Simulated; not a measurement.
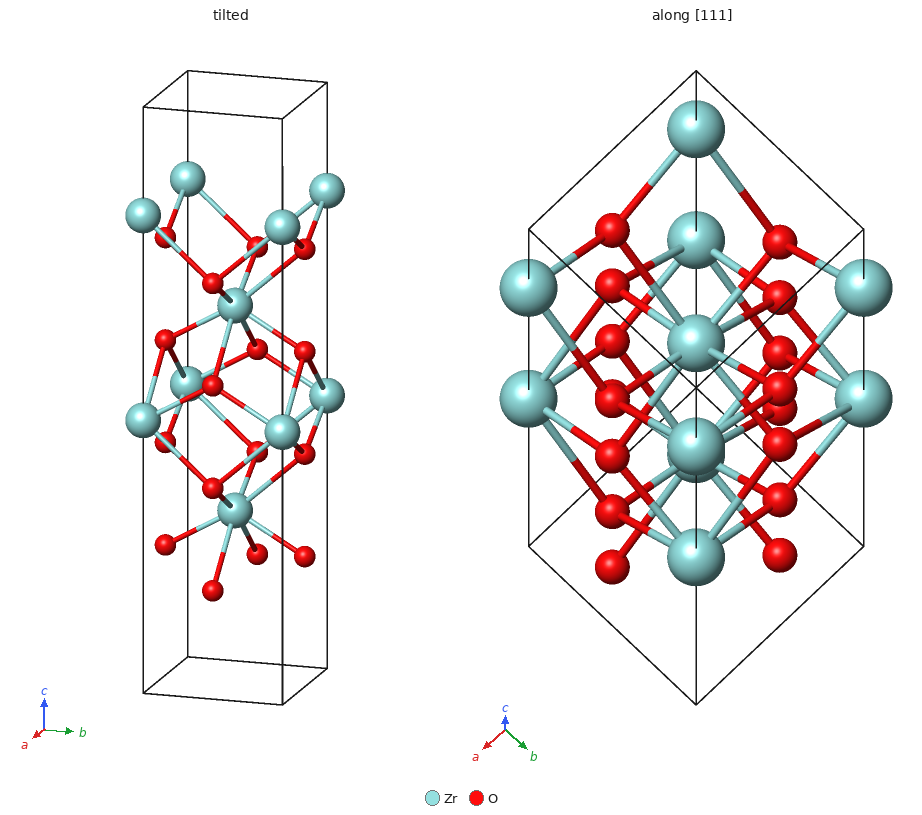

A ball-and-stick rendering, viewed slightly off an axis and along [111]. The wireframe shows the simulation cell. Cell: a = 3.601 Å, b = 3.601 Å, c = 14.956 Å, α = 90.00°, β = 90.00°, γ = 90.00°.

Give a description of the structure.

The solid is ZrO₂. With Z = 4, the cell contains 4 Zr, 8 O. With all contacts inside bonding distance counted, the coordination numbers are Zr 4 to 8 (mean 7.0) and O 2 to 4 (mean 3.5). Some metal-metal contacts may not be counted. The contacts within bonding distance build ZrO2 layers parallel to (001).

Its origin is a structure as deposited in the Crystallography Open Database. The crystal was then opened or pressed together across a cut. It went into a calculation with the program.

At this level of theory the run's own cell isn't at rest (forces up to 2.4 eV/Å), so its distances can differ from those at equilibrium, the more so the softer the solid.

The r2SCAN single point behind this (12 atoms in its input) took 76 s (wall time) on 2 threads of Arm Neoverse V2, with a peak memory of 0.92 GiB. The host was shared, and the program was a development build.
